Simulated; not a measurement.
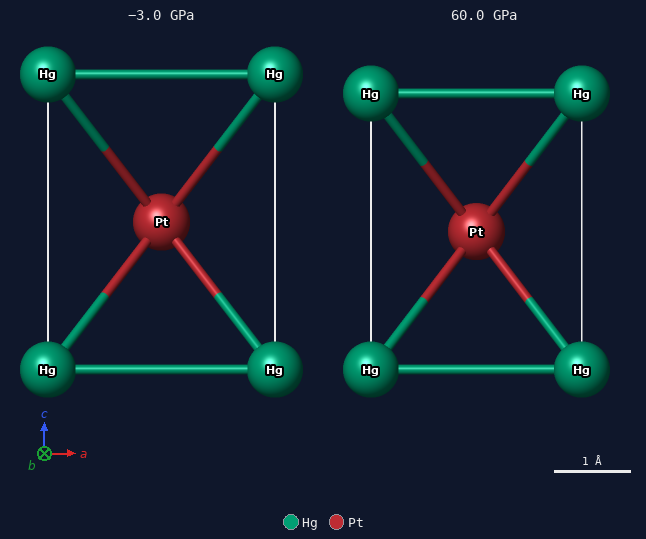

Solid HgPt (set up in P4/mmm), relaxed (cell and atoms) at several target pressures. The picture shows the first and the last member. Style: ball-and-stick. Shown: the cell of the calculation, along the b axis.

Computed with an electronic-structure code: DFT PBEsol, scalar-relativistic, plane waves, PAW. (plane-wave cutoff 420 eV; k-point mesh 14 × 14 × 12 at −3.0 to 30.0, 16 × 16 × 12 at 60.0 GPa; occupations gaussian; smearing width 0.1 eV; no spin polarisation; cell and atoms relaxed; force threshold 0.008 eV/Å)

| pressure (GPa) | volume (Å³/atom) | a (Å) | c (Å) |
| --- | --- | --- | --- |
| −3.0 | 17.465 | 2.995 | 3.895 |
| 0.0 | 17.158 | 2.977 | 3.872 |
| 3.0 | 16.884 | 2.961 | 3.852 |
| 8.0 | 16.482 | 2.936 | 3.823 |
| 15.0 | ? | ? | ? |
| 30.0 | 15.211 | 2.855 | 3.731 |
| 60.0 | 14.105 | 2.783 | 3.643 |

### Estimate the missing row from the others, and compare with the calculation.

Murnaghan's form V = V₀(1 + B′P/B₀)^(−1/B′), with V₀ = 17.158 Å³ from the row at zero pressure, fits the other rows with B₀ = 181 GPa and B′ = 5.01 (largest miss 0.009 Å³). At 15.0 GPa it gives 17.158 × (1 + 5.01 × 15.0/181)^(−1/5.01) = 16.009 Å³ per atom. The calculation gives 16.008 Å³/atom (a = 2.907 Å, c = 3.789 Å). The estimate is 0.001 Å³/atom too high. From the first member to the last: Hg–Hg 2.995 → 2.783 Å, Pt–Pt 2.995 → 2.783 Å, Hg–Pt 2.877 → 2.681 Å.

The whole series:

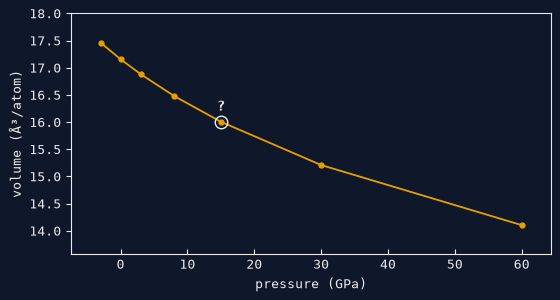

Timing: 7 of the runs behind this (inputs of 2 atoms) took 18 to 45 s of wall time each (median 25 s), on one thread of Arm Neoverse V2 (where recorded). Of these: PBEsol cell relaxation, 45 s. Launch command of the longest: `dft run input.yaml --threads 1 --pin off --max-ram 3072MiB --backend cpu --events-out ev --progress --plain --runs-dir out`. Some hosts were shared with other jobs. The program was a development build.
